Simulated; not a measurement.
## Electronic structure of Ge in real space

The calculation's input:

```
crystal:
  lattice:
    - [-0.033102, 2.829855, 2.806795]
    - [2.763855, -0.016012, 2.789705]
    - [2.811693, 2.860602, -0.063849]
  atoms:
    - { symbol: Ge, position: [0.75, 0.75, 0.75] }
    - { symbol: Ge, position: [0.5, 0.5, 0.5] }
hamiltonian:
  xc: r2scan0
  pseudopotentials: { kind: paw_fr }
magnetization:
  noncollinear: true
  spin_orbit: true
kpoints:
  mp_grid: { grid: [4, 4, 4] }
scf:
  occupations: { method: gaussian, width: 0.05 }
output:
  forces: true
  stress: true
  eigenvalues: true
  write_density: true
  write_potential: true
  elf: true
  volumetric_format: npy
```

Run with:

```sh
dft run input.yaml --threads 2 --pin off --max-ram 5632MiB --backend cpu --events-out ev --progress --plain --runs-dir out
```

Below, planes, directions and counts refer to the conventional cell (a = 3.93 Å, b = 3.99 Å, c = 4.01 Å, α = 60.71°, β = 61.37°, γ = 60.56°).

Space group P-1; changed on purpose from its base cell (cell strained at random at fixed volume).

Computed with Kohn-Sham DFT of a periodic cell, r2SCAN0, spin-orbit coupling, built-in PAW.

Core electrons are frozen (PAW), and the valence fields are smoothed inside the atomic spheres.

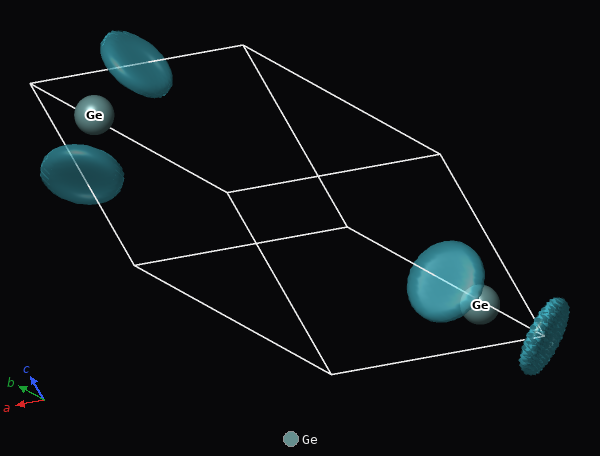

Figure 1. Isosurface of the electron localisation function at 0.7 (cyan), seen at an oblique angle. Core shells and regions of very low density are left out.

Question: What do the ELF domains correspond to?

Answer: The surface consists of four regions between bonded Ge–Ge atoms (shared pairs), counted in one cell of 2 atoms. Regions shared between cells count once.


Ge–Ge (2.42 Å): the ELF peaks at about 0.80 between the atoms; a covalent bond. Ge–Ge (2.49 Å): the ELF peaks at about 0.85 between the atoms, as expected for localised, covalent bonding.

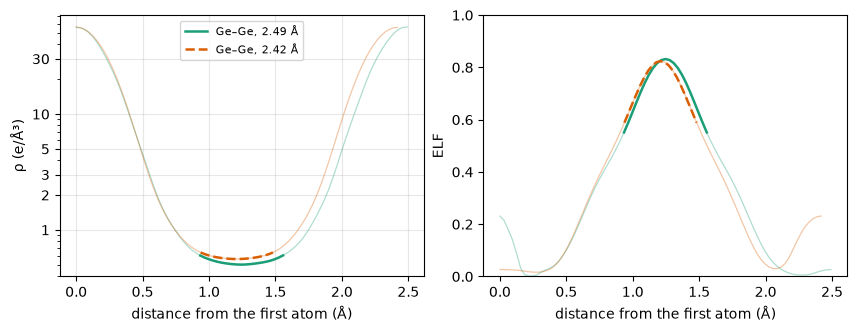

Figure 2. Valence pseudo-density and electron localisation function along straight lines between neighbouring atoms. Thin, pale parts lie inside the atomic spheres.

Question: Compare the contacts.

Answer: Ge–Ge (2.49 Å): ρ at the midpoint is about 0.5 e/Å³; the ELF peaks at about 0.85 between the atoms; a shared electron pair.
Ge–Ge (2.42 Å): ρ at the midpoint is about 0.56 e/Å³; the ELF peaks at about 0.80 between the atoms; a shared electron pair.

Question: Metal or insulator at this level of theory?

Answer: It is gapped, with a Kohn–Sham gap of 1.3 eV at the computed k-points (the band edges may lie off the mesh, which would make the gap smaller).

The r2SCAN0 single point with spin-orbit coupling behind this (2 atoms in its input) needed 3 min (wall time) on 2 threads of Arm Neoverse V2, with a peak memory of 2.8 GiB. The host was shared with other jobs. The program was a development build.
